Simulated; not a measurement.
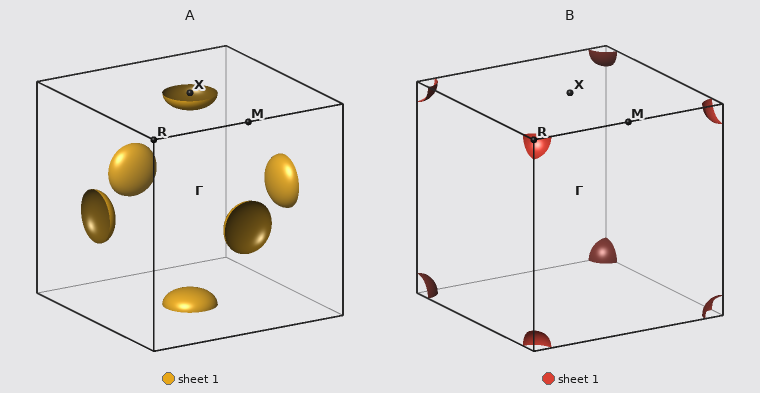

Constant-energy surfaces of CsAu (Pm-3m) near its two band edges (0.30 eV into the valence band, 0.30 eV into the conduction band), in unknown order.

These are results of an electronic-structure code, DFT PBEsol, scalar-relativistic, plane waves, PAW; levels and slopes on a dense k mesh at the converged density, not measurements. No spin polarisation. k mesh for the levels: 28×28×28. Cell and positions as given, without relaxation.

Masses come from a second pass at points close to the extrema; at the energies drawn a band may no longer be parabolic.

Which panel shows the holes and which the electrons?

B shows the valence band (holes), A the conduction band (electrons).

Describe the extrema and the gap.

Valence band (extrema up to 0.30 eV from the edge): one maximum at R, mass 0.18 mₑ in all directions. Band 14 forms the valence edge.
Conduction band (extrema up to 0.30 eV from the edge): three equivalent minima at X, principal masses 0.13, 0.41 and 0.41 mₑ. Band 15 forms the conduction edge.
The gap is indirect, 0.89 eV at this level of theory (semilocal functionals give gaps that are too small, and can reorder valleys that lie close).

Spin-orbit coupling, left out here, can change the gap, its kind, the place of the band edges and the masses, since the compound holds Cs and Au.

Cost: 44 s on 1 thread of Arm Neoverse V1 (shared host), peak memory 0.72 GiB.
